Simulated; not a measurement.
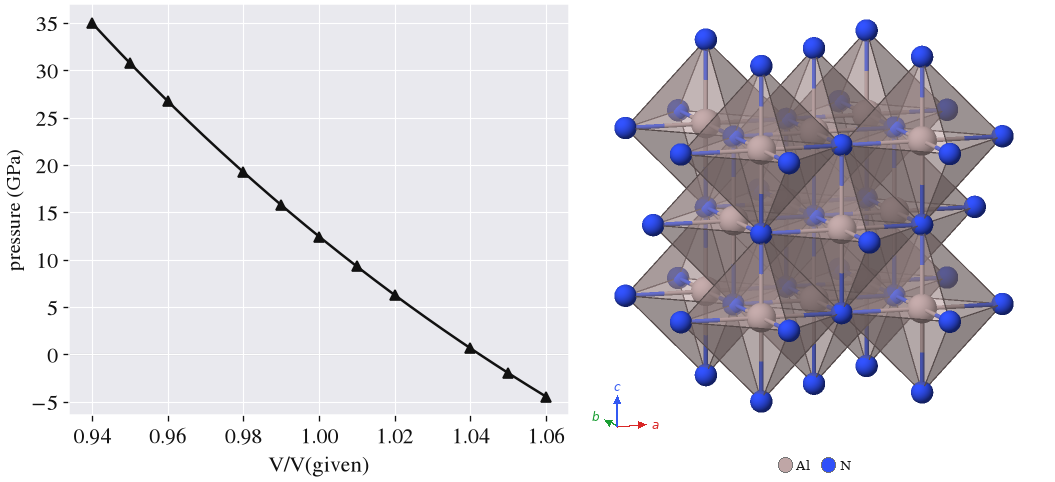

Caption: Pressure against V/V(given) for AlN, space group Fm-3m (No. 225). The conventional cell is drawn beside the plot.

V(given) is 7.74 Å³/atom.

The pressure falls from 35.0 GPa at V/V(given) 0.94 to −4.5 GPa at 1.06, and changes sign near 1.04. The volume at zero pressure from a fit of the pressures is 8.07 Å³/atom. The bulk modulus from that fit is 276 GPa.

Calculation: periodic Kohn-Sham DFT of a crystal at fixed atoms, scaled to the stated factor times the given cell; pressure positive in compression. Level: LDA.

```
       setting             value
        method  all-electron PAW
    relativity            scalar
        k mesh          10×10×10
   occupations       Fermi–Dirac
smearing width           0.02 eV
       nucleus          Gaussian
```

The given structure:
```xyz
2
Lattice="0.0000 1.9780 1.9780 1.9780 0.0000 1.9780 1.9780 1.9780 0.0000" Properties=species:S:1:pos:R:3 pbc="T T T"
Al    0.0000    0.0000    0.0000
N     1.9780    1.9780    1.9780
```

Input of one of the runs behind the figure:
```
crystal:
  lattice:
    - [0.0, 1.978, 1.978]
    - [1.978, 0.0, 1.978]
    - [1.978, 1.978, 0.0]
  atoms:
    - { symbol: Al, position: [0.0, 0.0, 0.0] }
    - { symbol: "N", position: [0.5, 0.5, 0.5] }
kpoints:
  mp_grid: { grid: [10, 10, 10] }
  band_path:
    path:
      - [0.0, 0.0, 0.0]
      - [0.5, 0.0, 0.5]
      - [0.625, 0.25, 0.625]
      - [0.375, 0.375, 0.75]
      - [0.0, 0.0, 0.0]
      - [0.5, 0.5, 0.5]
      - [0.5, 0.25, 0.75]
      - [0.5, 0.0, 0.5]
    npoints: 8
scf:
  occupations: { method: fermi_dirac, width: 0.02 }
hamiltonian:
  xc: lda
  pseudopotentials: { kind: all_electron, datasets: crystal }
output:
  forces: true
  stress: true
  eigenvalues: true
  efg: { contact_densities: true }
```

Launched with:
```bash
dft run input.yaml --threads 1 --pin off --max-ram 3072MiB --backend cpu --events-out ev --progress --plain --runs-dir out
```

Run times: 11 timed runs behind this (inputs of 2 atoms) needed 2.9 to 6.1 s of wall time each (median 3.6 s), on one thread of Arm Neoverse V1. The hosts were shared with other jobs. The program was a development build.
